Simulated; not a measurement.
Structure data:

```
CELL_PARAMETERS angstrom
5.93002 0.00000 0.00000
0.00000 5.93002 0.00000
0.00000 0.00000 5.93002
ATOMIC_POSITIONS crystal
Na 0.00000 0.00000 0.00000
Cl 0.50000 0.00000 0.00000
Na 0.00000 0.50000 0.50000
Cl 0.50000 0.50000 0.50000
Na 0.50000 0.00000 0.50000
Cl 0.00000 0.00000 0.50000
Na 0.50000 0.50000 0.00000
Cl 0.00000 0.50000 0.00000
```

### What would you see if this were drawn?

It has the composition NaCl. Its lattice is face-centred cubic, its space group Fm-3m (No. 225). It belongs to the family called rock salt (NaCl type). One cell contains 4 Na, 4 Cl, 8 atoms in all. Na bonds to six Cl in an octahedral arrangement at 2.97 Å. Cl is linked to six Na in an octahedral arrangement at 2.97 Å. The bonds build a three-dimensional framework.

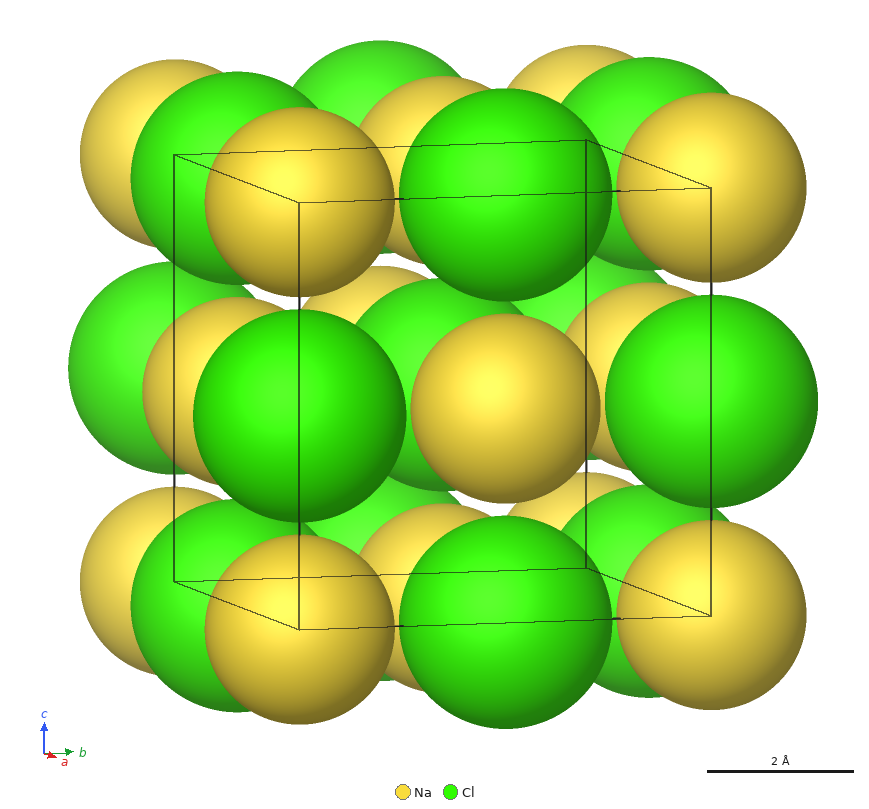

The crystal in a space-filling representation, seen slightly off an axis. The conventional unit cell is outlined; an atom on or near a face, edge or corner is repeated at each equivalent position.

Provenance: a structure as deposited in the Crystallography Open Database. The cell was then strained or its atoms displaced on purpose. It was run through an electronic-structure code as a DFT input.

Time and hardware: the PBE single point behind this (2 atoms in its input) took 0.57 s on 4 threads of Arm Neoverse V1, with a peak memory of 0.29 GiB. Command: `dft run input.yaml --threads 4 --pin off --max-ram 5529MiB --backend cpu --events-out ev --progress --plain --runs-dir out`. The host was shared, so the time is rough. The program was a development build.
